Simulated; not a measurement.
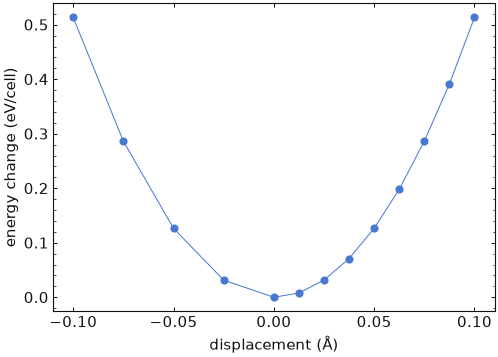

The figure shows the energy change against displacement for SiO₂, space group P6_422 (No. 181).

Starting cell:
```yaml
crystal:
  lattice:
    - [5.08022, 0.00000, 0.00000]
    - [-2.54011, 4.39960, 0.00000]
    - [0.00000, 0.00000, 5.55837]
  atoms:
    - { symbol: Si, position: [0.00000, 0.50000, 0.33333] }
    - { symbol: Si, position: [0.50000, 0.50000, 0.66667] }
    - { symbol: Si, position: [0.50000, 0.00000, 0.00000] }
    - { symbol: O, position: [0.58451, 0.79225, 0.83333] }
    - { symbol: O, position: [0.79225, 0.58451, 0.50000] }
    - { symbol: O, position: [0.79225, 0.20775, 0.16667] }
    - { symbol: O, position: [0.41549, 0.20775, 0.83333] }
    - { symbol: O, position: [0.20775, 0.41549, 0.50000] }
    - { symbol: O, position: [0.20775, 0.79225, 0.16667] }
```

Calculation: all atoms of one element of a crystal moved along a line, all else fixed, by plane-wave density functional theory with PAW datasets, free energies less that of the undisturbed cell, pressure positive in compression; scalar-relativistic. Level: PBEsol, no spin polarisation.

```csv
setting,value
wave cutoff,420 eV
k mesh,6×6×4
occupations,Gaussian
smearing width,0.05 eV
k shift,"(0, 0, 0) (mesh steps)"
start,relaxed
moved element,Si
direction,"(-0.8079, 0, 0.5893) (Cartesian unit vector)"
```

The points at displacement −0.075, −0.025, 0.05 and 0.1 follow from computed ones by symmetry.

From this curve and the settings, what does the calculation give for the force along the direction (sum over moved atoms), pressure and gap on the k mesh at the same points?

The force along the direction (sum over moved atoms) falls from 10.5 eV/Å at displacement −0.1000 Å to −10.5 eV/Å at 0.1000 Å, and changes sign near 0.000 Å. The pressure goes from 1.723 GPa at displacement −0.1000 Å to 1.723 GPa at 0.1000 Å, not monotonically, with a low of 0.003 GPa at 0.0000 Å. The gap on the k mesh stays open and runs from 5.512 eV at displacement −0.1000 Å to 5.512 eV at 0.1000 Å, with its largest value, 5.553 eV, at 0.0000 Å.

```json
{"displacement (Å)": "-0.1000", "force along the direction (sum over moved atoms) (eV/Å)": "10.5", "pressure (GPa)": "1.723", "gap on the k mesh (eV)": "5.512"}
{"displacement (Å)": "-0.0750", "force along the direction (sum over moved atoms) (eV/Å)": "7.7", "pressure (GPa)": "0.967", "gap on the k mesh (eV)": "5.531"}
{"displacement (Å)": "-0.0500", "force along the direction (sum over moved atoms) (eV/Å)": "5.1", "pressure (GPa)": "0.431", "gap on the k mesh (eV)": "5.544"}
{"displacement (Å)": "-0.0250", "force along the direction (sum over moved atoms) (eV/Å)": "2.5", "pressure (GPa)": "0.110", "gap on the k mesh (eV)": "5.551"}
{"displacement (Å)": "0.0000", "force along the direction (sum over moved atoms) (eV/Å)": "0.0", "pressure (GPa)": "0.003", "gap on the k mesh (eV)": "5.553"}
{"displacement (Å)": "0.0125", "force along the direction (sum over moved atoms) (eV/Å)": "-1.3", "pressure (GPa)": "0.030", "gap on the k mesh (eV)": "5.552"}
{"displacement (Å)": "0.0250", "force along the direction (sum over moved atoms) (eV/Å)": "-2.5", "pressure (GPa)": "0.110", "gap on the k mesh (eV)": "5.551"}
{"displacement (Å)": "0.0375", "force along the direction (sum over moved atoms) (eV/Å)": "-3.8", "pressure (GPa)": "0.243", "gap on the k mesh (eV)": "5.548"}
{"displacement (Å)": "0.0500", "force along the direction (sum over moved atoms) (eV/Å)": "-5.1", "pressure (GPa)": "0.431", "gap on the k mesh (eV)": "5.544"}
{"displacement (Å)": "0.0625", "force along the direction (sum over moved atoms) (eV/Å)": "-6.4", "pressure (GPa)": "0.672", "gap on the k mesh (eV)": "5.538"}
{"displacement (Å)": "0.0750", "force along the direction (sum over moved atoms) (eV/Å)": "-7.7", "pressure (GPa)": "0.967", "gap on the k mesh (eV)": "5.531"}
{"displacement (Å)": "0.0875", "force along the direction (sum over moved atoms) (eV/Å)": "-9.1", "pressure (GPa)": "1.317", "gap on the k mesh (eV)": "5.522"}
{"displacement (Å)": "0.1000", "force along the direction (sum over moved atoms) (eV/Å)": "-10.5", "pressure (GPa)": "1.723", "gap on the k mesh (eV)": "5.512"}
```

Run times: 9 of the runs behind this (PBEsol single point; inputs of 9 atoms) took 3.8 to 15 s of wall time each (median 9.7 s), on 2 threads of Intel Xeon at 2.6 GHz (Ice Lake). Launch command: `dft run input.yaml --threads 2 --pin off --max-ram 5120MiB --backend cpu --events-out ev --progress --plain --runs-dir out`. The hosts were shared, and the program was a development build.
